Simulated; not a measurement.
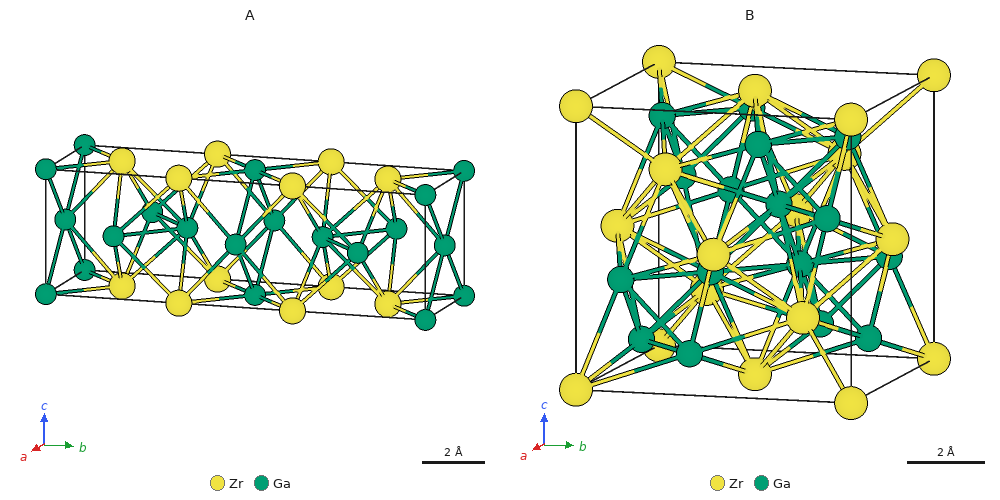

Two structures of ZrGa$_{2}$, each relaxed to rest (conventional cells in solid outline, small ones repeated, not to one scale). Method: DFT PBE, scalar-relativistic, plane waves, PAW, without spin polarisation.

Describe A and B.

Answer. A: 12 atoms a cell on a base-centred orthorhombic lattice, Cmmm. B: cubic Laves phase (C15, MgCu₂ type), Fd-3m.

Compare their energies: which is lower?

Answer. A is lower, by 90 meV/atom at this level of theory (energies at zero smearing). Volumes: A 18.0, B 17.4 Å³/atom.

One or both may be structure types tried for this composition rather than known phases.

Run times: of two timed runs behind this (PBE cell relaxation), the shorter needed 56 s of wall time and the longer 5.8 min, on one thread of Arm Neoverse V1 or Intel Xeon Platinum 8259CL (Skylake/Cascade Lake). Shared hosts; development build.
